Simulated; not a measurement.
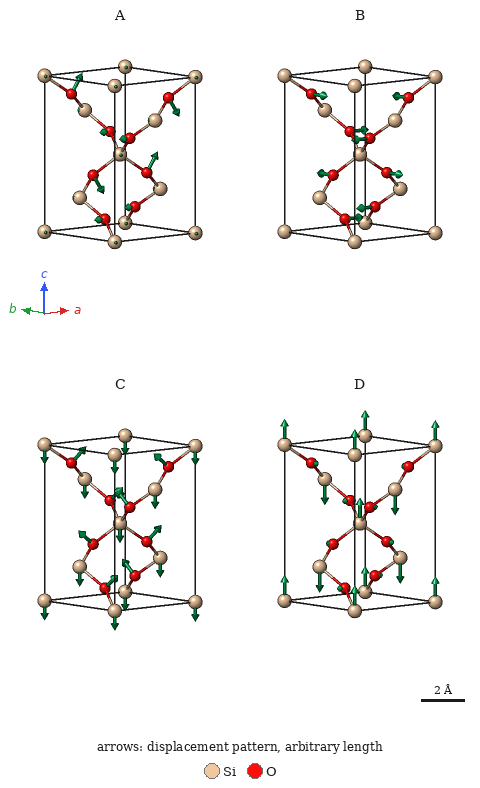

Four optical modes of a crystal of SiO$_{2}$ at the zone centre, in no order (one member of each degenerate set). Displacements are drawn as green arrows; their common scale and sign are arbitrary. A ball-and-stick model of the conventional cell (2 times the calculation's cell), seen from a free direction. Lengths and directions refer to the drawn axes.

Computed with DFT PBEsol, scalar-relativistic, plane waves, PAW. (plane-wave cutoff 420 eV; k-point mesh 8 × 8 × 8; occupations fixed; no spin polarisation)

Frequencies are those without the non-analytic (LO–TO) term.

> Rank the modes by frequency, softest first.

A (132 cm⁻¹), B (316 cm⁻¹), C (419 cm⁻¹), D (751 cm⁻¹). A, E: It mainly bends the O–Si bonds; the kinetic energy is shared as O 98 %, Si 2 %. B, A₁: The Si atoms stay at rest; atoms of one kind move against one another, with no net shift of their sublattice; it mainly bends the O–Si bonds. C, B₂: It mainly bends the O–Si bonds; the kinetic energy is shared as O 70 %, Si 30 %. D, B₁: Atoms of one kind move against one another, with no net shift of any sublattice; the kinetic energy is shared as Si 90 %, O 10 %.

The PBEsol phonon run behind this needed 4.2 min (wall time) on 2 threads of Intel Xeon Platinum 8259CL (Skylake/Cascade Lake), with a peak memory of 2.2 GiB. The command was `dft run input.yaml --threads 2 --pin off --max-ram 6144MiB --backend cpu --events-out ev --progress --plain --runs-dir out`. The host was shared, so the time is rough. The program was a development build.
